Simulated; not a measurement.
A series of calculations on ZrNi

### Relaxation

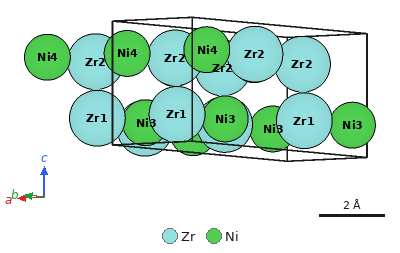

A crystal of ZrNi (set up in Cmcm), before the relaxation. The picture is a spheres-only view of the conventional cell (2 times the calculation's cell), repeated 2 × 1 × 1 with one cell outlined, seen from a free direction. Lengths and directions refer to the drawn axes.

Case: relaxed at 40 GPa.

Method: DFT PBEsol, scalar-relativistic, plane waves, PAW.

Input file:
```yaml
crystal:
  lattice:
    - [1.5085759484, -4.6403700569, 0.0]
    - [1.5085759484, 4.6403700569, 0.0]
    - [0.0, 0.0, 3.8260068656]
  atoms:
    - { symbol: Zr, position: [0.6412183568, 0.3587816432, 0.25] }
    - { symbol: Zr, position: [0.3587816432, 0.6412183568, 0.75] }
    - { symbol: Ni, position: [0.9166739151, 0.0833260849, 0.25] }
    - { symbol: Ni, position: [0.0833260849, 0.9166739151, 0.75] }
basis:
  ecutwfc: 420
kpoints:
  mp_grid: { grid: [14, 14, 12] }
hamiltonian:
  xc: pbesol
scf:
  occupations: { method: gaussian, width: 0.1 }
output:
  forces: true
  stress: true
  eigenvalues: true
relax:
  adjacent_minimum: "off"
  f_tol: 0.008
  max_steps: 50
  cell: { stress_tol: 0.08, p_target: 40.0 }
```

Command:
```bash
dft run input.yaml --threads 1 --pin off --max-ram 2560MiB --backend cpu --events-out ev --progress --plain --runs-dir out
```

### Where does the relaxation end?

Over 5 accepted moves (6 points after the start) the energy rises by 3.0 meV per cell of the calculation. With the target pressure of 40 GPa, the enthalpy E + pV changes by −25.0 meV per cell of the calculation. The largest force component goes from 0.36 to 0.0027 eV/Å. Pressure: 41.39 GPa at the start and 40.02 GPa at the end. The SCF was repeated once at an unchanged geometry on a basis and grid sized afresh for the cell, which shifted the energy by 0.1 meV per cell of the calculation at most. The largest moves relative to the cell, 0.030 Å, are those of Zr1 and Zr2. Zr1 goes along −b. Largest moves by element: Zr 0.030 Å, Ni 0.010 Å. The drawn cell changes as follows: a 3.017 → 2.927 Å (−3.0 %), b 9.281 → 9.322 Å (+0.4 %), c 3.826 → 3.918 Å (+2.4 %); the volume changes by −0.2 %. Near-neighbour distances that change, for instance: Zr1–Zr1 3.017 → 2.927 Å, Zr1–Zr2 3.245 → 3.329 Å, Ni3–Ni4 2.460 → 2.487 Å, Zr1–Zr2 (another image) 3.164 → 3.140 Å. The space group stays Cmcm (No. 63).

Step by step:

```json
{"step": "0", "E − E(0), meV/atom": "0.00", "largest force component, eV/Å": "0.3604", "pressure, GPa": "41.39", "volume, Å³/atom": "13.392", "note": ""}
{"step": "1", "E − E(0), meV/atom": "0.62", "largest force component, eV/Å": "0.1759", "pressure, GPa": "40.36", "volume, Å³/atom": "13.374", "note": ""}
{"step": "2", "E − E(0), meV/atom": "-4.83", "largest force component, eV/Å": "0.1099", "pressure, GPa": "39.68", "volume, Å³/atom": "13.389", "note": ""}
{"step": "3", "E − E(0), meV/atom": "6.88", "largest force component, eV/Å": "0.0115", "pressure, GPa": "40.41", "volume, Å³/atom": "13.340", "note": ""}
{"step": "4", "E − E(0), meV/atom": "1.30", "largest force component, eV/Å": "0.0056", "pressure, GPa": "40.03", "volume, Å³/atom": "13.362", "note": ""}
{"step": "5", "E − E(0), meV/atom": "0.79", "largest force component, eV/Å": "0.0028", "pressure, GPa": "40.01", "volume, Å³/atom": "13.364", "note": ""}
{"step": "6", "E − E(0), meV/atom": "0.76", "largest force component, eV/Å": "0.0027", "pressure, GPa": "40.02", "volume, Å³/atom": "13.364", "note": "same geometry, new basis"}
```

After the run, drawn alike:

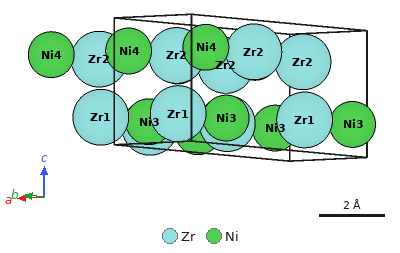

Limits of the set-up: an element that often carries a moment was run without spin polarisation.

### Relaxation

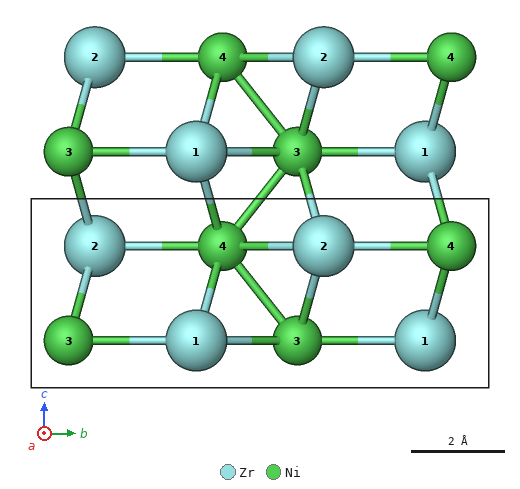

Starting structure of crystalline ZrNi (set up in Cmcm). The picture is a ball-and-stick view of the conventional cell (2 times the calculation's cell), repeated 1 × 1 × 2 with one cell outlined, seen along the a axis. Lengths and directions refer to the drawn axes.

Computed with DFT PBEsol, scalar-relativistic, plane waves, PAW.

The input:
```yaml
crystal:
  lattice:
    - [1.634, -4.9685, 0.0]
    - [1.634, 4.9685, 0.0]
    - [0.0, 0.0, 4.101]
  atoms:
    - { symbol: Zr, position: [0.6391, 0.3609, 0.25] }
    - { symbol: Zr, position: [0.3609, 0.6391, 0.75] }
    - { symbol: Ni, position: [0.9183, 0.0817, 0.25] }
    - { symbol: Ni, position: [0.0817, 0.9183, 0.75] }
basis:
  ecutwfc: 420
kpoints:
  mp_grid: { grid: [14, 14, 10] }
hamiltonian:
  xc: pbesol
scf:
  occupations: { method: gaussian, width: 0.1 }
output:
  forces: true
  stress: true
  eigenvalues: true
relax:
  adjacent_minimum: "off"
  f_tol: 0.005
  max_steps: 80
  cell: { stress_tol: 0.05 }
```

Launched with:
```bash
dft run input.yaml --threads 1 --pin off --max-ram 2560MiB --backend cpu --events-out ev --progress --plain --runs-dir out
```

Where does the relaxation end?

Answer. The energy falls by 31.6 meV per cell of the calculation in 5 accepted moves (6 points after the start). The largest force component goes from 0.1 to 0.00031 eV/Å. Pressure: −4.45 GPa at the start and 0.00 GPa at the end. At 1 point the geometry stayed and the basis and grid were re-selected for the new cell (energy shift of 0.4 meV per cell of the calculation at most each time). The largest moves relative to the cell, 0.011 Å, are those of Ni3 and Ni4. Ni3 goes along +b. Largest moves by element: Ni 0.011 Å, Zr 0.002 Å. Cell: a 3.268 → 3.254 Å (−0.4 %), b 9.937 → 9.877 Å (−0.6 %), c 4.101 → 4.021 Å (−1.9 %). Volume −3.0 %. Some distances before and after: Zr1–Zr2 3.442 → 3.401 Å, Zr1–Ni4 2.683 → 2.645 Å, Zr1–Zr2 (another image) 3.425 → 3.393 Å, Zr1–Ni3 2.774 → 2.749 Å. The space group stays Cmcm (No. 63).

The end point in the same view:

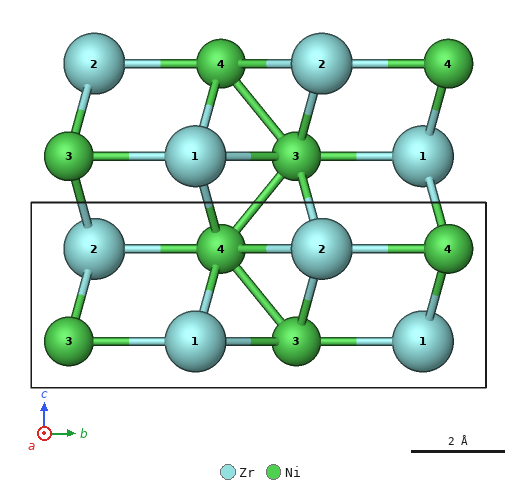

Limits of the set-up: an element that often carries a moment was run without spin polarisation.

### A change

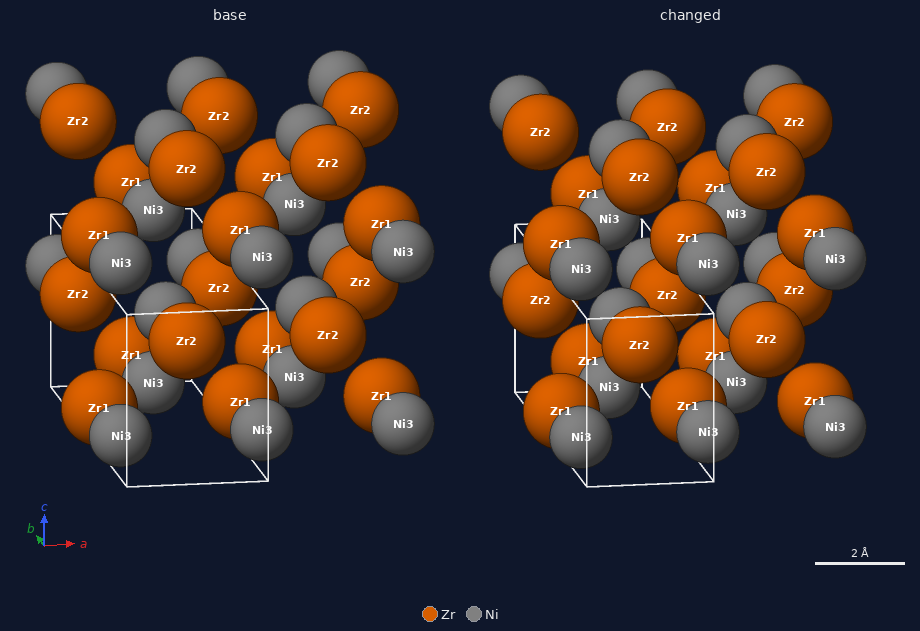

Left: a crystal of ZrNi (set up in Cmcm). Right: the same structure after one change, at the same scale. The picture is a spheres-only view of the conventional cell (2 times the calculation's cell), repeated 2 × 1 × 2 with one cell outlined, seen slightly off an axis. Lengths and directions refer to the drawn axes.

Computed with DFT PBEsol, scalar-relativistic, plane waves, PAW. (plane-wave cutoff 420 eV; occupations gaussian; smearing width 0.1 eV; no spin polarisation) The k-mesh is chosen for each cell (14×14×10, 14×14×12).

The crystal is put under a hydrostatic pressure of 40 GPa. Cell and atoms are relaxed at that pressure.

And its effect?

Answer. Energy change: +305 meV per atom. (The two runs use different k-meshes.) The pressure goes from 0.0 to 40.0 GPa. Cell: a 3.254 → 2.927 Å (−10.0 %), b 9.877 → 9.322 Å (−5.6 %), c 4.021 → 3.918 Å (−2.6 %). Volume −17.3 %. The largest moves relative to the cell, 0.052 Å, are those of Zr atoms. By element the largest moves are Zr 0.052 Å, Ni 0.006 Å. Among the bonded contacts that change: Ni–Zr 2.749 → 2.549 Å, Ni–Zr 2.728 → 2.570 Å, Ni–Zr 2.645 → 2.513 Å, Ni–Ni 2.592 → 2.487 Å. The space group stays Cmcm (No. 63).

Limits of the set-up: an element that often carries a moment was run without spin polarisation.

### Series

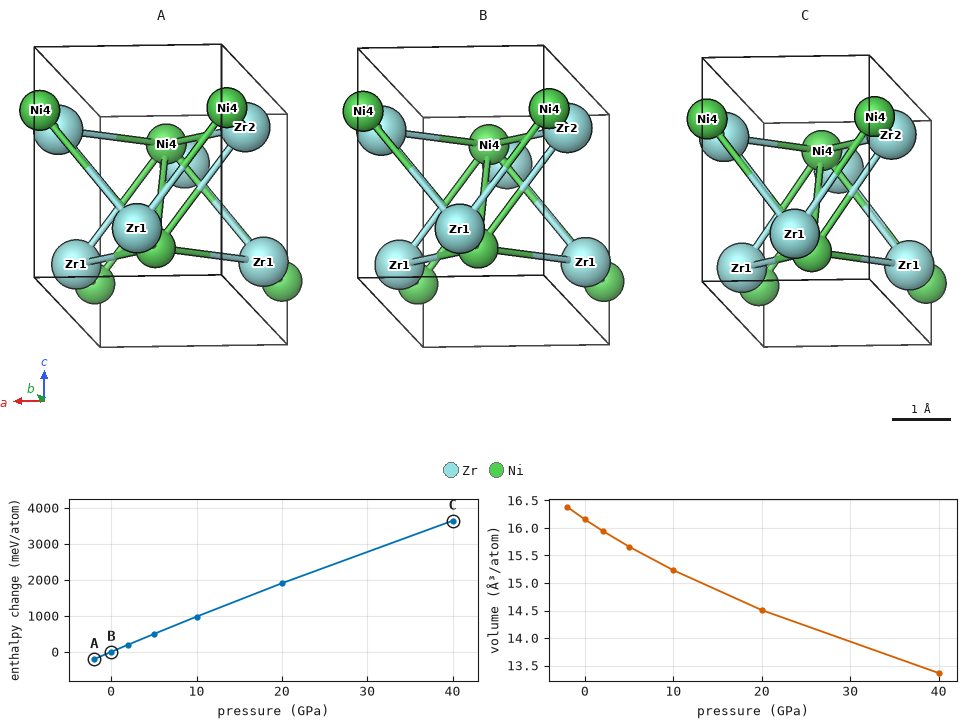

Members of a series of calculations on a crystal of ZrNi (set up in Cmcm), marked on the first curve. A ball-and-stick model of the conventional cell (2 times the calculation's cell), seen from a free direction. Lengths and directions refer to the drawn axes.

All numbers below come from an electronic-structure code, DFT PBEsol, scalar-relativistic, plane waves, PAW. Set-up: plane-wave cutoff 420 eV; occupations gaussian; smearing width 0.1 eV; no spin polarisation. The k-mesh is chosen for each cell (14×14×10, 14×14×12).

**How does the crystal respond to pressure?**

The structure is relaxed at several pressures. A (pressure −2.0 GPa): enthalpy change −203 meV/atom, volume 16.38 Å³ per atom. B (pressure 0.0 GPa): enthalpy change 0.0 meV/atom, volume 16.15 Å³ per atom. C (pressure 40.0 GPa): enthalpy change 3641 meV/atom, volume 13.36 Å³ per atom. The rest compares A with C. Cell: a 3.273 → 2.927 Å (−10.6 %), b 9.922 → 9.322 Å (−6.0 %), c 4.036 → 3.918 Å (−2.9 %). Volume −18.4 %. Some distances before and after: Ni–Zr 2.766 → 2.549 Å, Ni–Zr 2.738 → 2.570 Å, Ni–Zr 2.657 → 2.513 Å.

Limits of the set-up: an element that often carries a moment was run without spin polarisation.

Run times: 6 of the runs behind this (inputs of 4 atoms) needed 3.3 to 4.8 min of wall time each (median 3.6 min), on one thread of Arm Neoverse V2. The hosts were shared with other jobs. The program was a development build.
